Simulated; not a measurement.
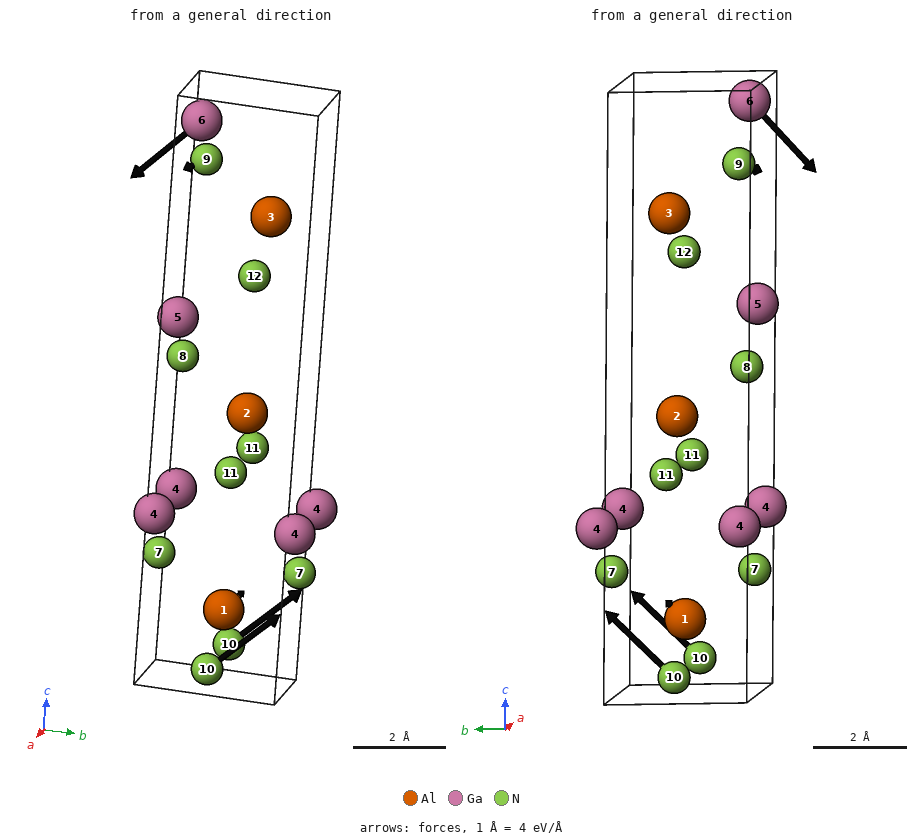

A spheres-only picture of a crystal structure, seen from two general directions. Thin lines show the simulation cell, with boundary atoms drawn in all their periodic places. The arrows are the computed forces on the atoms.

System: AlGaN₂. The numbers come from DFT r2SCAN, scalar-relativistic, plane waves, PAW, using a kinetic-energy cutoff of 500 eV, the zone sampled with 7×7×2 points, Gaussian smearing of 0.05 eV, no spin polarisation.

**Would an optimiser stop at this geometry?**

No. The atoms still feel forces of up to about 7 eV/Å, far above a usual threshold of 0.01 to 0.03 eV/Å.

Starting structure: a structure listed in the Materials Project. The cell was then strained or its atoms displaced on purpose. The program was used for an electronic-structure calculation on it.

Timing: a run of the r2SCAN single point behind this (12 atoms in its input) took 30 s of wall time on 2 threads of AMD EPYC 7R32 (Zen 2), with a peak memory of 0.79 GiB. The host was shared, so the time is rough. The program was a development build.
